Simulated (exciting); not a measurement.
# In: 7 runs along one coordinate

System: In (P6₃/mmc, 2 atoms in the cell).
Method: Kohn-Sham DFT of a periodic cell, PBEsol, all-electron LAPW+lo, shipped species files, no spin polarisation (exciting sodium).

The 7 runs differ only in the geometry, by an even scaling of the cell at fixed fractional positions. The structure derives from a Materials Project entry.

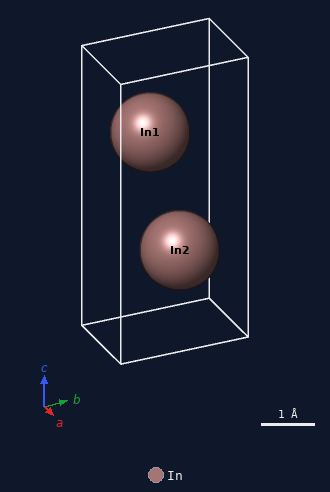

Figure 1. The structure of run 4 (spheres-only view of the cell of the calculation, seen slightly off an axis; atoms are numbered from 1 in the order of the input).

## Input of run 4
```
<input>
  <title>In</title>
  <structure speciespath="./" tshift="false">
    <crystal scale="1">
      <basevect>6.303152730837 0.000000000000 0.000000000000</basevect>
      <basevect>-3.151576365419 5.458690388936 0.000000000000</basevect>
      <basevect>0.000000000000 0.000000000000 10.410771300221</basevect>
    </crystal>
    <species speciesfile="In.xml" rmt="2.3">
      <atom coord="0.666666666700 0.333333333300 0.750000000000"/>
      <atom coord="0.333333333300 0.666666666700 0.250000000000"/>
    </species>
  </structure>
  <groundstate do="fromscratch" ngridk="9 9 5" rgkmax="9" gmaxvr="14" lmaxapw="10" lmaxmat="10" lmaxvr="8" xctype="GGA_PBE_SOL" stype="Fermi Dirac" swidth="0.00183747" nempty="10" ValenceRelativity="iora*" epsengy="1e-05" epspot="1e-05" maxscl="60" tforce="true" outputlevel="normal"/>
</input>
```

Command:
```bash
OMP_NUM_THREADS=1 exciting_smp
```

Run 2 has the same physical settings and fractional positions; its lattice vectors (Å) are:
```
   3.290405    0.000000    0.000000
  -1.645203    2.849574    0.000000
   0.000000    0.000000    5.434686
```

## Results, with one run withheld

| run | volume per atom (Å³) | free energy per atom, from the lowest run given (meV) |
| --- | --- | --- |
| 1 | 24.948 | 1.74 |
| 2 | 25.478 | ? |
| 3 | 26.009 | 0.00 |
| 4 | 26.540 | 3.32 |
| 5 | 27.071 | 8.81 |
| 6 | 27.602 | 16.37 |
| 7 | 28.133 | 26.21 |

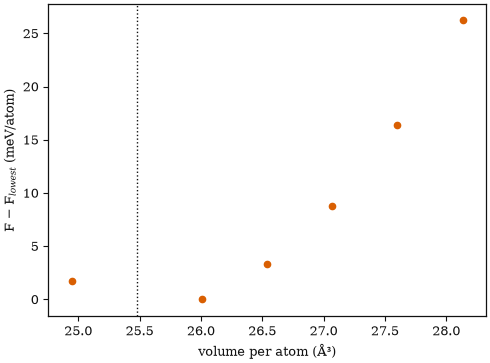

Figure 2. Free energy per atom of the runs given; the dotted line marks run 2.

Estimate the energy of run 2 from the others.

A cubic polynomial in V^(−2/3) (the Birch–Murnaghan form), fitted to the 6 runs given, misses them by at most 0.10 meV per atom. With x = V^(−2/3) − 0.11199 Å⁻², it reads F = 4.4988 − 3372.8 x + 5.6167e+05 x² − 1.8835e+06 x³ (meV per atom). At run 2 it gives −0.50 meV per atom, and the run itself gives −0.68. The fit has its minimum at 25.629 Å³ per atom, where V d²F/dV² gives 40 GPa. Cell shape and fractional positions are held, so this is the stiffness under even scaling; the relaxed bulk modulus wasn't computed.

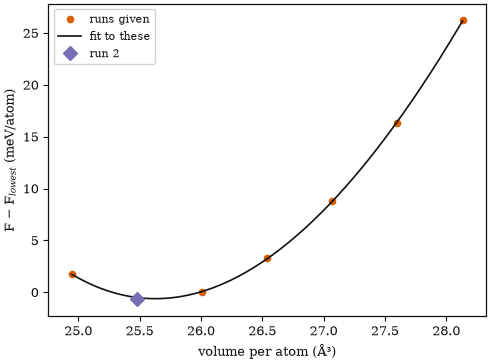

Figure 3. The fit and the withheld run.

## Some lines of the output (run 2)
```
[...]
 DOS at Fermi energy (states/Ha/cell)       :        39.40488887
 Absolute change in total energy   (target) :  0.137790E-03  ( 0.100000E-04)
 Total energy                               :    -11761.19394678
 DOS at Fermi energy (states/Ha/cell)       :        39.40490580
 Absolute change in total energy   (target) :  0.146366E-04  ( 0.100000E-04)
 Total energy                               :    -11761.19394593
 DOS at Fermi energy (states/Ha/cell)       :        39.40491065
 Absolute change in total energy   (target) :  0.842218E-06  ( 0.100000E-04)
 Total energy                               :    -11761.19394994
 Fermi energy                               :         0.24534375
 DOS at Fermi energy (states/Ha/cell)       :        39.40490546
 Absolute change in total energy   (target) :  0.400087E-05  ( 0.100000E-04)
 Total energy                               :    -11761.19394847
 DOS at Fermi energy (states/Ha/cell)       :        39.40490797
```

Wall times with 2 atoms in the input: PBEsol equation of state (6 runs), 1.9 to 2.4 min each; PBEsol single point, 2.1 min. They ran on one thread of Arm Neoverse V2. This isn't a like-for-like benchmark. The hosts were shared, so the times are rough.
